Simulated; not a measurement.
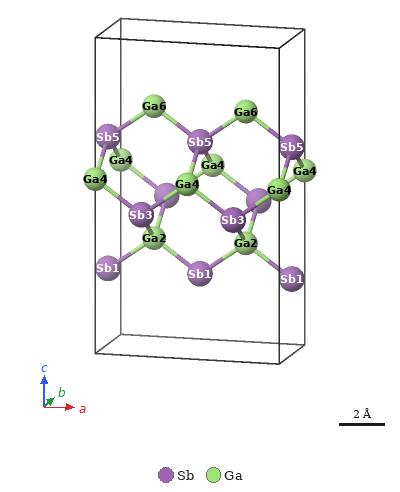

*The starting structure (ball-and-stick view of the 2 × 1 repeat of the cell, with the vacuum cut short, seen slightly off an axis; atoms are numbered from 1 in the order of the input). An atom can appear more than once, as a periodic image.*

Near neighbours in the periodic cell (some may lie outside the picture): Sb has 2 Ga at 2.65 Å; Ga has 4 Sb at 2.65 Å; Sb has 4 Ga at 2.65 Å; Ga has 2 Sb at 2.65 Å.

**GaSb: geometry relaxation (part 1 of 2)**

GaSb (slab, 6 atoms in the cell), computed with DFT PBEsol, scalar-relativistic, plane waves, PAW, no spin polarisation.

The structure derives from an entry of the Crystallography Open Database. The input holds or restrains some coordinates. It belongs to a series of runs on one base structure; here: clean slab, lower half held. Figures and captions count atoms from 1; the log counts them from 0 in places.

**The input**
```yaml
crystal:
  lattice:
    - [4.3212908972, 0.0, 0.0]
    - [0.0, 4.3212908972, 0.0]
    - [0.0, 0.0, 24.6390352422]
  atoms:
    - { symbol: Sb, position: [0.0, 0.5, 0.3449810399] }
    - { symbol: Ga, position: [0.5, 0.5, 0.4069886239] }
    - { symbol: Sb, position: [0.5, 0.0, 0.468996208] }
    - { symbol: Ga, position: [0.0, 0.0, 0.531003792] }
    - { symbol: Sb, position: [0.0, 0.5, 0.5930113761] }
    - { symbol: Ga, position: [0.5, 0.5, 0.6550189601] }
basis:
  ecutwfc: 420
kpoints:
  mp_grid: { grid: [7, 7, 1] }
hamiltonian:
  xc: pbesol
scf:
  occupations: { method: gaussian, width: 0.1 }
output:
  forces: true
  eigenvalues: true
  write_density: true
  write_potential: true
  elf: true
  volumetric_format: npy
relax:
  adjacent_minimum: "off"
  f_tol: 0.03
  max_steps: 70
  constraints: [{ sites: [0, 1, 2] }]
efield:
  axis: 3
  dipole_correction: true
  ramp_width: 0.04
```

Run as:
```bash
dft run input.yaml --threads 2 --pin off --max-ram 5120MiB --backend cpu --events-out ev --progress --plain --runs-dir out
```

**What the program printed**
```
Engine: dft, x86_64-unknown-linux-gnu
Pseudopotentials: kind: paw
Pseudopotential: Sb, paw, valence charge 15, recommended cutoff 420 eV (normal), Sb.paw
Pseudopotential: Ga, paw, valence charge 13, recommended cutoff 420 eV (normal), Ga.paw
Functional definition: PBEsol
  exchange = pbesol_x
  correlation = pbesol_c
Crystal: 6 atoms, lattice volume = 460.098 Å³
Basis set: ecut = 420 eV, 9003 PW (Γ), exchange–correlation on 60×60×360 points (8 copies of the dense FFT grid, shifted against one another)
Bands: 51, of which v1, the nominal top of the filled ones, is band 42 counted from 1 (41 counted from 0)
Symmetry: 4 space group operations
Space group: Pmm2 (ITA 25), of the structure as read, at distance tolerance 7.7e-5 Å
k-points: 16 of 49
Non-local potential: Sb, projectors of the file, l = 0: 2, l = 1: 2, l = 2: 2, l = 3: 2
Non-local potential: Ga, projectors of the file, l = 0: 2, l = 1: 2, l = 2: 3, l = 3: 1
PAW form: soft (Blöchl's): semilocal exchange-correlation on the pseudo side does not see the compensation charge
PAW frozen core: Sb, regenerated for the run's functional, and the local potential with it (the file was generated under x = pbe(κ = 0.804, μ = 0.2195149727645171), c = pbe(β = 0.06672455060314922))
PAW frozen core: Ga, regenerated for the run's functional, and the local potential with it (the file was generated under x = pbe(κ = 0.804, μ = 0.2195149727645171), c = pbe(β = 0.06672455060314922))
PAW one-centre angular grid: Sb, 590 points (default); XC on 64 Gauss nodes
PAW one-centre angular grid: Ga, 590 points (default); XC on 64 Gauss nodes
Initial density: superposition of atomic densities (neutral atoms: chi_scale 0, normalization atom), corrected by the library's trained network
Initial wavefunctions: pseudopotential atomic-orbital guess
Functional: x = pbesol(κ = 0.804, μ = 0.12345679012345678), c = pbesol(β = 0.046)
SCF iter   1: F=—  HF=-30451.772224 eV  |F-HF|=—  |Δ(HF+E_count)|=         —  Δρ=2.11e-3  dr2=7.99e-2  ethr=1.77e-3  p=0.089 e·Å  D=3.49e-2 V/Å  ΔV_dip=-0.86 eV  dr2_dipole=8.11e-3  V_vac-E_F(+/−)=4.46/5.32 eV  ⟨swp⟩=8.1  Hψ=3324  notcnv=0  defer=2
efield: sawtooth ramp at fractional position 0.9800 (placed from the atoms, in the widest stretch of the axis that holds none; the zero of the levels goes with the place), width 0.0400; the density the first Hamiltonian is built on has a dipole p = 0.089 e·Å; the dipole correction subtracts the counter field D = 3.49e-2 V/Å, which shifts the + side's vacuum level by -0.86 eV against the − side's; the planar-averaged density in the ramp window peaks in size at 3.5e-6 e/Å³
preconditioner: auto → LDOS  [metal: Δε(μ)=0.012 eV  Ē_g=13.143 eV  σ=0.100 eV  W_gap=0.07  n_scr=60 (ndim 8)  ℏωp=12.7 eV  f_vac=0.568  D(μ)=4.42/eV (n_scr^D=10)  β→1.0]
SCF iter   2: F=—  HF=-30451.757243 eV  |F-HF|=—  |Δ(HF+E_count)|=   1.50e-2  Δρ=9.37e-4  dr2=1.09e-2  ethr=9.51e-5  p=0.091 e·Å  D=3.57e-2 V/Å  ΔV_dip=-0.88 eV  dr2_dipole=1.54e-3  V_vac-E_F(+/−)=4.40/5.28 eV  ⟨swp⟩=2.0  Hψ=1516  notcnv=0  defer=46
SCF iter   3: F=—  HF=-30451.757422 eV  |F-HF|=—  |Δ(HF+E_count)|=   1.78e-4  Δρ=5.13e-4  dr2=3.36e-3  ethr=1.30e-5  p=0.093 e·Å  D=3.64e-2 V/Å  ΔV_dip=-0.90 eV  dr2_dipole=4.78e-5  V_vac-E_F(+/−)=4.37/5.27 eV  ⟨swp⟩=2.0  Hψ=1282  notcnv=0  defer=46
SCF iter   4: F=—  HF=-30451.757170 eV  |F-HF|=—  |Δ(HF+E_count)|=   2.52e-4  Δρ=3.24e-4  dr2=7.12e-4  ethr=4.00e-6  p=0.093 e·Å  D=3.67e-2 V/Å  ΔV_dip=-0.90 eV  dr2_dipole=1.53e-5  V_vac-E_F(+/−)=4.35/5.26 eV  ⟨swp⟩=2.0  Hψ=1282  notcnv=0  defer=46
SCF iter   5: F=—  HF=-30451.756955 eV  |F-HF|=—  |Δ(HF+E_count)|=   2.15e-4  Δρ=1.48e-4  dr2=1.65e-4  ethr=8.48e-7  p=0.094 e·Å  D=3.70e-2 V/Å  ΔV_dip=-0.91 eV  dr2_dipole=3.22e-6  V_vac-E_F(+/−)=4.34/5.25 eV  ⟨swp⟩=2.0  Hψ=1199  notcnv=0  defer=46
SCF iter   6: F=—  HF=-30451.756920 eV  |F-HF|=—  |Δ(HF+E_count)|=   3.50e-5  Δρ=3.43e-5  dr2=3.21e-5  ethr=1.97e-7  p=0.095 e·Å  D=3.72e-2 V/Å  ΔV_dip=-0.92 eV  dr2_dipole=3.03e-6  V_vac-E_F(+/−)=4.33/5.25 eV  ⟨swp⟩=2.0  Hψ=1282  notcnv=0  defer=46
SCF iter   7: F=-30451.756918 eV  HF=-30451.756918 eV  |F-HF|=7.99e-7  |Δ(HF+E_count)|=   1.48e-6  Δρ=1.21e-5  dr2=1.83e-6  ethr=2.68e-8  p=0.095 e·Å  D=3.73e-2 V/Å  ΔV_dip=-0.92 eV  dr2_dipole=6.56e-11  V_vac-E_F(+/−)=4.33/5.25 eV  ⟨swp⟩=19.6  Hψ=8652  notcnv=0
SCF 1 converged in 7 iterations: F = -30451.756918 eV  dr2 = 1.83e-6
  greatest PAW one-centre occupation: 0.996 electrons in one spin orbital (limit 2), on the Sb atom at site 0 (counted from 0), in its partial waves of l = 2
relax step   1: F+E_penalty+E_count = -30451.75691767 eV  Δ(F+E_penalty+E_count) = +0.000e0 eV  max|allowed force component| = 3.518e-1 eV/Å  Δτ_max = 0.0000 Å  (7 SCF iters, dr2 threshold 2.25e-5 eV, accepted)
Initial density: handed on by an earlier stage of this run
Initial wavefunctions: those handed on with the density
iter 1 solved again at ethr=9.19e-5 eV; its pass at ethr=3.10e-3 eV (dr2=7.72e-2 eV) is discarded
SCF iter   1: F=—  HF=-30451.773020 eV  |F-HF|=—  |Δ(HF+E_count)|=         —  Δρ=1.77e-3  dr2=9.62e-2  ethr=9.19e-5  p=0.095 e·Å  D=3.73e-2 V/Å  ΔV_dip=-0.92 eV  dr2_dipole=3.79e-2  V_vac-E_F(+/−)=4.36/5.28 eV  ⟨swp⟩=1.0  Hψ=2530  notcnv=0  defer=50
efield: sawtooth ramp at fractional position 0.9800 (handed on by an earlier solve), width 0.0400; the density the first Hamiltonian is built on has a dipole p = 0.095 e·Å; the dipole correction subtracts the counter field D = 3.73e-2 V/Å, which shifts the + side's vacuum level by -0.92 eV against the − side's; the planar-averaged density in the ramp window peaks in size at 7.3e-6 e/Å³
eigensolver tolerance schedule calibrated: the retry pair's looser diagonalisation under-reported the residual by θ = 0.20 (0.13/decade); ethr = c·dr2/N_el runs at the constant in force after the calibration composes with the one it found (an armed cap, an earlier calibration), c = 6.0e-2
preconditioner: auto → LDOS  [metal: Δε(μ)=0.030 eV  Ē_g=13.094 eV  σ=0.100 eV  W_gap=0.17  n_scr=60 (ndim 8)  ℏωp=12.7 eV  f_vac=0.566  D(μ)=5.53/eV (n_scr^D=14)  β→1.0]
SCF iter   2: F=—  HF=-30451.768449 eV  |F-HF|=—  |Δ(HF+E_count)|=   4.57e-3  Δρ=4.52e-4  dr2=7.77e-3  ethr=6.83e-5  p=0.093 e·Å  D=3.67e-2 V/Å  ΔV_dip=-0.90 eV  dr2_dipole=2.94e-3  V_vac-E_F(+/−)=4.36/5.26 eV  ⟨swp⟩=1.8  Hψ=803  notcnv=0  defer=50
SCF iter   3: F=—  HF=-30451.768399 eV  |F-HF|=—  |Δ(HF+E_count)|=   5.06e-5  Δρ=2.96e-4  dr2=2.06e-3  ethr=5.52e-6  p=0.092 e·Å  D=3.63e-2 V/Å  ΔV_dip=-0.89 eV  dr2_dipole=6.09e-4  V_vac-E_F(+/−)=4.36/5.25 eV  ⟨swp⟩=2.0  Hψ=1196  notcnv=0  defer=50
SCF iter   4: F=—  HF=-30451.768202 eV  |F-HF|=—  |Δ(HF+E_count)|=   1.96e-4  Δρ=1.64e-4  dr2=1.87e-4  ethr=1.47e-6  p=0.092 e·Å  D=3.63e-2 V/Å  ΔV_dip=-0.89 eV  dr2_dipole=2.17e-8  V_vac-E_F(+/−)=4.36/5.25 eV  ⟨swp⟩=2.0  Hψ=1141  notcnv=0  defer=50
SCF iter   5: F=—  HF=-30451.768133 eV  |F-HF|=—  |Δ(HF+E_count)|=   6.93e-5  Δρ=4.87e-5  dr2=4.46e-5  ethr=1.33e-7  p=0.092 e·Å  D=3.63e-2 V/Å  ΔV_dip=-0.89 eV  dr2_dipole=2.32e-6  V_vac-E_F(+/−)=4.36/5.25 eV  ⟨swp⟩=2.0  Hψ=1204  notcnv=0  defer=50
SCF iter   6: F=—  HF=-30451.768129 eV  |F-HF|=—  |Δ(HF+E_count)|=   4.39e-6  Δρ=1.80e-5  dr2=9.74e-6  ethr=3.17e-8  p=0.092 e·Å  D=3.63e-2 V/Å  ΔV_dip=-0.89 eV  dr2_dipole=1.00e-7  V_vac-E_F(+/−)=4.35/5.25 eV  ⟨swp⟩=2.0  Hψ=1151  notcnv=0  defer=50
SCF iter   7: F=-30451.768127 eV  HF=-30451.768128 eV  |F-HF|=1.86e-6  |Δ(HF+E_count)|=   3.15e-7  Δρ=8.02e-6  dr2=2.08e-6  ethr=5.49e-9  p=0.092 e·Å  D=3.63e-2 V/Å  ΔV_dip=-0.90 eV  dr2_dipole=2.04e-7  V_vac-E_F(+/−)=4.35/5.25 eV  ⟨swp⟩=19.3  Hψ=7373  notcnv=0
SCF 2 converged in 7 iterations: F = -30451.768127 eV  dr2 = 2.08e-6
  Residual-converged pass: ⟨swp⟩=1.1  Hψ=884  notcnv=0  max |occ|·‖R‖ = 7.1e-9 eV (tolerance 1.0e-8 eV)  dr2=2.08e-6  dr2_onsite=1.84e-8  max |Δocc| = 1.3e-10
relax step   2: F+E_penalty+E_count = -30451.76812661 eV  Δ(F+E_penalty+E_count) = -1.121e-2 eV  max|allowed force component| = 3.121e-1 eV/Å  Δτ_max = 0.1341 Å  (7 SCF iters, dr2 threshold 7.73e-6 eV, accepted)
SCF iter   1: F=—  HF=-30451.776041 eV  |F-HF|=—  |Δ(HF+E_count)|=         —  Δρ=6.77e-4  dr2=8.85e-3  ethr=1.52e-4  p=0.092 e·Å  D=3.63e-2 V/Å  ΔV_dip=-0.90 eV  dr2_dipole=3.40e-3  V_vac-E_F(+/−)=4.34/5.24 eV  ⟨swp⟩=2.9  Hψ=1400  notcnv=0  defer=46
efield: sawtooth ramp at fractional position 0.9800 (handed on by an earlier solve), width 0.0400; the density the first Hamiltonian is built on has a dipole p = 0.092 e·Å; the dipole correction subtracts the counter field D = 3.63e-2 V/Å, which shifts the + side's vacuum level by -0.90 eV against the − side's; the planar-averaged density in the ramp window peaks in size at 4.5e-6 e/Å³
preconditioner: auto → LDOS  [metal: Δε(μ)=0.026 eV  Ē_g=13.118 eV  σ=0.100 eV  W_gap=0.15  n_scr=60 (ndim 8)  ℏωp=12.7 eV  f_vac=0.568  D(μ)=5.04/eV (n_scr^D=10)  β→1.0]
SCF iter   2: F=—  HF=-30451.775578 eV  |F-HF|=—  |Δ(HF+E_count)|=   4.63e-4  Δρ=1.71e-4  dr2=3.36e-4  ethr=1.05e-5  p=0.093 e·Å  D=3.66e-2 V/Å  ΔV_dip=-0.90 eV  dr2_dipole=4.63e-5  V_vac-E_F(+/−)=4.34/5.24 eV  ⟨swp⟩=1.3  Hψ=949  notcnv=0  defer=46
SCF iter   3: F=—  HF=-30451.775543 eV  |F-HF|=—  |Δ(HF+E_count)|=   3.51e-5  Δρ=1.10e-4  dr2=1.97e-4  ethr=4.00e-7  p=0.093 e·Å  D=3.67e-2 V/Å  ΔV_dip=-0.90 eV  dr2_dipole=5.40e-5  V_vac-E_F(+/−)=4.34/5.25 eV  ⟨swp⟩=2.0  Hψ=1390  notcnv=0  defer=46
SCF iter   4: F=—  HF=-30451.775519 eV  |F-HF|=—  |Δ(HF+E_count)|=   2.44e-5  Δρ=3.82e-5  dr2=1.49e-5  ethr=2.35e-7  p=0.093 e·Å  D=3.67e-2 V/Å  ΔV_dip=-0.90 eV  dr2_dipole=7.75e-7  V_vac-E_F(+/−)=4.34/5.25 eV  ⟨swp⟩=2.0  Hψ=1385  notcnv=0  defer=46
SCF iter   5: F=-30451.775513 eV  HF=-30451.775516 eV  |F-HF|=3.66e-6  |Δ(HF+E_count)|=   2.36e-6  Δρ=1.40e-5  dr2=3.42e-6  ethr=7.25e-9  p=0.093 e·Å  D=3.67e-2 V/Å  ΔV_dip=-0.90 eV  dr2_dipole=5.19e-7  V_vac-E_F(+/−)=4.34/5.25 eV  ⟨swp⟩=19.4  Hψ=8525  notcnv=0
SCF 3 converged in 5 iterations: F = -30451.775513 eV  dr2 = 3.42e-6
relax step   3: F+E_penalty+E_count = -30451.77551277 eV  Δ(F+E_penalty+E_count) = -7.386e-3 eV  max|allowed force component| = 3.113e-2 eV/Å  Δτ_max = 0.0431 Å  (5 SCF iters, dr2 threshold 6.09e-6 eV, accepted)
SCF iter   1: F=—  HF=-30451.775657 eV  |F-HF|=—  |Δ(HF+E_count)|=         —  Δρ=1.59e-4  dr2=5.63e-5  ethr=4.56e-6  p=0.093 e·Å  D=3.67e-2 V/Å  ΔV_dip=-0.90 eV  dr2_dipole=1.76e-7  V_vac-E_F(+/−)=4.34/5.25 eV  ⟨swp⟩=2.0  Hψ=1357  notcnv=0  defer=51
efield: sawtooth ramp at fractional position 0.9800 (handed on by an earlier solve), width 0.0400; the density the first Hamiltonian is built on has a dipole p = 0.093 e·Å; the dipole correction subtracts the counter field D = 3.67e-2 V/Å, which shifts the + side's vacuum level by -0.90 eV against the − side's; the planar-averaged density in the ramp window peaks in size at 4.5e-6 e/Å³
preconditioner: auto → LDOS  [metal: Δε(μ)=0.022 eV  Ē_g=13.109 eV  σ=0.100 eV  W_gap=0.12  n_scr=60 (ndim 8)  ℏωp=12.7 eV  f_vac=0.567  D(μ)=5.13/eV (n_scr^D=10)  β→1.0]
SCF iter   2: F=—  HF=-30451.775603 eV  |F-HF|=—  |Δ(HF+E_count)|=   5.44e-5  Δρ=3.38e-5  dr2=8.30e-6  ethr=6.71e-8  p=0.093 e·Å  D=3.67e-2 V/Å  ΔV_dip=-0.90 eV  dr2_dipole=1.24e-8  V_vac-E_F(+/−)=4.34/5.25 eV  ⟨swp⟩=2.0  Hψ=1573  notcnv=0  defer=48
SCF iter   3: F=—  HF=-30451.775604 eV  |F-HF|=—  |Δ(HF+E_count)|=   6.17e-7  Δρ=2.46e-5  dr2=3.74e-6  ethr=9.88e-9  p=0.093 e·Å  D=3.67e-2 V/Å  ΔV_dip=-0.90 eV  dr2_dipole=5.75e-8  V_vac-E_F(+/−)=4.34/5.25 eV  ⟨swp⟩=2.0  Hψ=1391  notcnv=0  defer=48
SCF iter   4: F=—  HF=-30451.775602 eV  |F-HF|=—  |Δ(HF+E_count)|=   1.37e-6  Δρ=7.65e-6  dr2=1.11e-6  ethr=4.45e-9  p=0.093 e·Å  D=3.67e-2 V/Å  ΔV_dip=-0.90 eV  dr2_dipole=2.10e-9  V_vac-E_F(+/−)=4.34/5.25 eV  ⟨swp⟩=2.1  Hψ=1183  notcnv=0  defer=48
SCF iter   5: F=—  HF=-30451.775602 eV  |F-HF|=—  |Δ(HF+E_count)|=   5.61e-9  Δρ=4.75e-6  dr2=2.63e-7  ethr=1.32e-9  p=0.093 e·Å  D=3.67e-2 V/Å  ΔV_dip=-0.90 eV  dr2_dipole=7.08e-9  V_vac-E_F(+/−)=4.34/5.25 eV  ⟨swp⟩=2.0  Hψ=1389  notcnv=0  defer=48
SCF iter   6: F=-30451.775602 eV  HF=-30451.775602 eV  |F-HF|=1.65e-8  |Δ(HF+E_count)|=   2.21e-8  Δρ=1.07e-6  dr2=3.98e-8  ethr=1.19e-10  p=0.093 e·Å  D=3.67e-2 V/Å  ΔV_dip=-0.90 eV  dr2_dipole=4.62e-11  V_vac-E_F(+/−)=4.34/5.25 eV  ⟨swp⟩=16.2  Hψ=6399  notcnv=0
SCF 4 converged in 6 iterations: F = -30451.775602 eV  dr2 = 3.98e-8
relax step   4: F+E_penalty+E_count = -30451.77560219 eV  Δ(F+E_penalty+E_count) = -8.941e-5 eV  max|allowed force component| = 9.088e-3 eV/Å  Δτ_max = 0.0069 Å  (6 SCF iters, accepted)
```

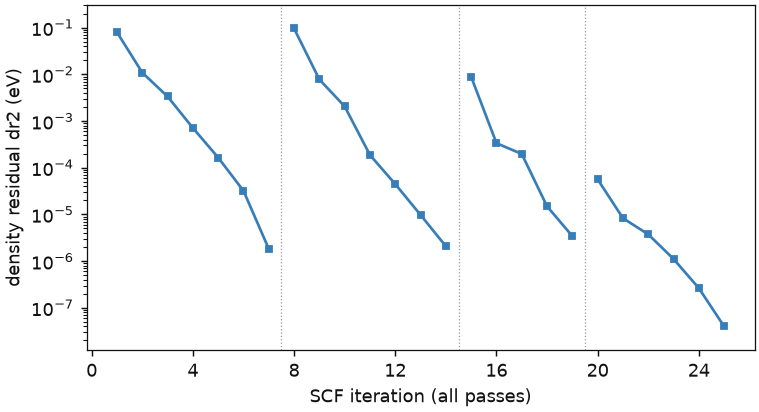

*Convergence of the self-consistent field: density residual dr2 against the SCF iteration. The dotted lines part the SCF passes of the relaxation: geometry steps, rejected trials and re-solves on a re-selected basis.*

The passes take 7, 7, 5 and 6 iterations.

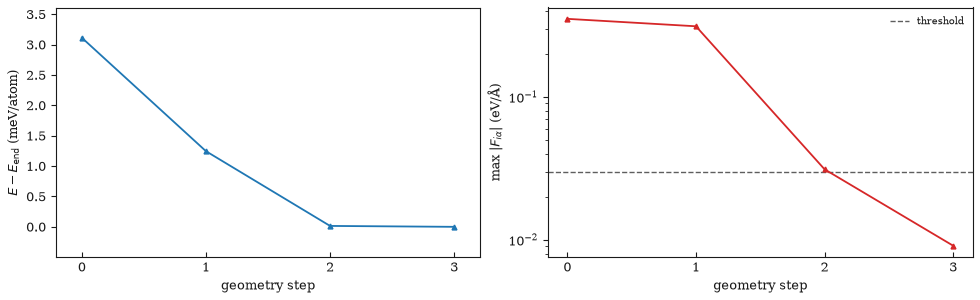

*Progress of the restrained relaxation, step by step (the first geometry is step 0 here and step 1 in the log).*

A run of the PBEsol relaxation behind this (6 atoms in its input) took 3 min of wall time on 2 threads of Intel Xeon at 2.5 GHz (Skylake/Cascade Lake), with a peak memory of 0.81 GiB. The host was shared, so the time is rough. The program was a development build.
